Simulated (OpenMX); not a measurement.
## A series of single points on HfO2

System: HfO2 (Fm-3m, 3 atoms in the cell).
Method: Kohn-Sham DFT of a periodic cell, PBE, OpenMX 2013 PBE set, no spin polarisation (OpenMX 3.8.5).

The 7 runs differ only in the geometry, by an even scaling of the cell at fixed fractional positions. The structure derives from an entry of the Crystallography Open Database.

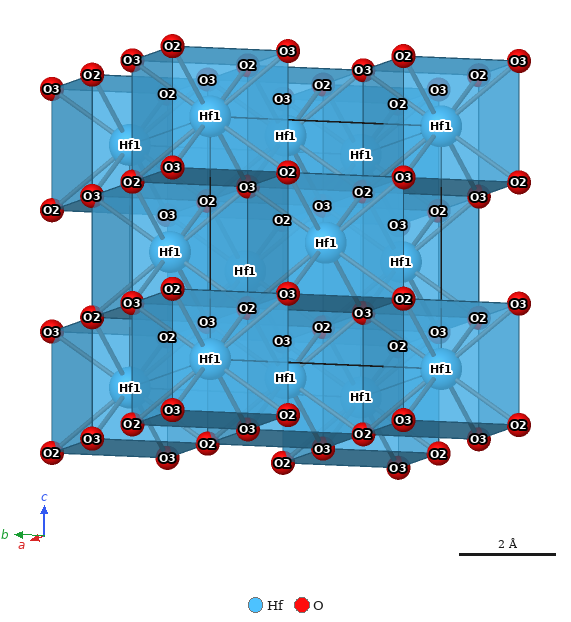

Figure 1. The structure of run 4 (polyhedral view of the cell 4 times as large as that of the calculation, set on its symmetry axes, seen at an oblique angle; polyhedra are completed across the faces of the cell; atoms are numbered from 1 in the order of the input).

## Input of run 4
```
System.CurrrentDirectory             ./
System.Name                          HfO2
DATA.PATH                            ./DFT_DATA13
level.of.stdout                      1
level.of.fileout                     0
Species.Number                       2
<Definition.of.Atomic.Species
  Hf  Hf7.0-s3p2d2f1         Hf_PBE13
  O   O6.0-s2p2d1            O_PBE13
Definition.of.Atomic.Species>

Atoms.Number                         3
Atoms.SpeciesAndCoordinates.Unit     FRAC
<Atoms.SpeciesAndCoordinates
    1  Hf    0.0000000000    0.0000000000    0.0000000000   6.000  6.000
    2  O     0.7500000000    0.7500000000    0.7500000000   3.000  3.000
    3  O     0.2500000000    0.2500000000    0.2500000000   3.000  3.000
Atoms.SpeciesAndCoordinates>

Atoms.UnitVectors.Unit               Ang
<Atoms.UnitVectors
     0.0000000000    2.5575000000    2.5575000000
     2.5575000000    0.0000000000    2.5575000000
     2.5575000000    2.5575000000    0.0000000000
Atoms.UnitVectors>

scf.XcType                           GGA-PBE
scf.SpinPolarization                 off
scf.ElectronicTemperature            580.226
scf.energycutoff                     350.0
scf.maxIter                          100
scf.EigenvalueSolver                 band
scf.Kgrid                            9 9 9
scf.Mixing.Type                      rmm-diisk
scf.Init.Mixing.Weight               0.05
scf.Min.Mixing.Weight                0.001
scf.Max.Mixing.Weight                0.3
scf.Mixing.History                   25
scf.Mixing.StartPulay                8
scf.criterion                        1.0e-8
scf.stress.tensor                    on
MD.Type                              nomd
```

Command:
```bash
openmx HfO2.dat -nt 1 > HfO2.std
```

Lattice vectors (Å) and fractional positions of run 4:
```
   0.000000    2.557500    2.557500
   2.557500    0.000000    2.557500
   2.557500    2.557500    0.000000
Hf  0.000000  0.000000  0.000000
O   0.750000  0.750000  0.750000
O   0.250000  0.250000  0.250000
```

Run 2 has the same physical settings and fractional positions; its lattice vectors (Å) are:
```
   0.000000    2.522935    2.522935
   2.522935    0.000000    2.522935
   2.522935    2.522935    0.000000
```

## Results, with one run withheld

| run | volume per atom (Å³) | free energy per atom, from the lowest run given (meV) | gap on the mesh (eV) |
| --- | --- | --- | --- |
| 1 | 10.483 | 10.52 | 4.04 |
| 2 | 10.706 | ? | ? |
| 3 | 10.929 | 0.00 | 3.92 |
| 4 | 11.152 | 5.54 | 3.87 |
| 5 | 11.375 | 17.46 | 3.81 |
| 6 | 11.598 | 35.10 | 3.76 |
| 7 | 11.821 | 57.78 | 3.70 |

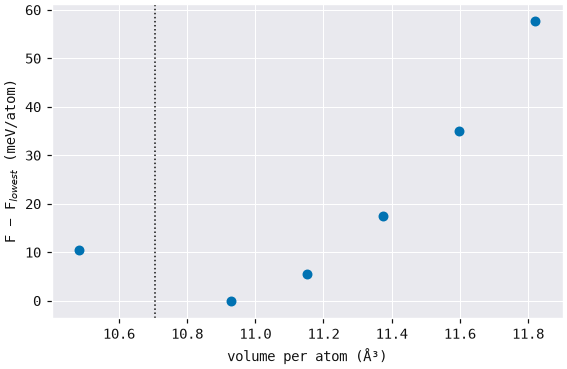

Figure 2. Free energy per atom of the runs given; the dotted line marks run 2.

Fit the runs given and predict run 2.

A cubic polynomial in V^(−2/3) (the Birch–Murnaghan form), fitted to the 6 runs given, misses them by at most 0.03 meV per atom. With x = V^(−2/3) − 0.19963 Å⁻², it reads F = 8.1528 − 3971.8 x + 4.623e+05 x² + 44991 x³ (meV per atom). At run 2 it gives 1.37 meV per atom, and the run itself gives 1.41. The fit has its minimum at 10.859 Å³ per atom, where V d²F/dV² gives 252 GPa: the bulk modulus at this level, since symmetry fixes the shape and the positions. The gap on the mesh goes, without turning, from 4.04 eV in run 1 to 3.70 eV in run 7; run 2 has 3.98 eV. These are gaps of this functional on this mesh, which can miss the band edges; they aren't the measured gap.

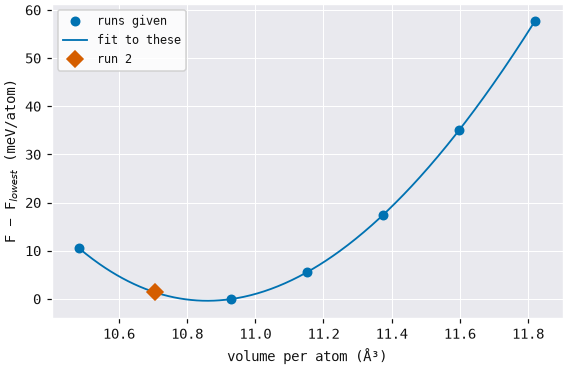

Figure 3. The fit and the withheld run.

## Some lines of the output (run 2)
```
[...]
  Cell_Volume =    216.742791834541 (Bohr^3)
        Total energy (Hartree) at MD = 1
   kloop=0
   kloop=1
   kloop=364
```

Notes: Spin–orbit coupling is left out, which matters for Hf. With a small basis of atomic orbitals these values can differ much from converged plane-wave results.

Timing: 7 timed runs behind this (PBE single point; inputs of 3 atoms) took 93 s to 1.9 min of wall time each (median 1.7 min), on one thread of AMD EPYC 9B45 (Zen 5). The hosts were shared with other jobs.
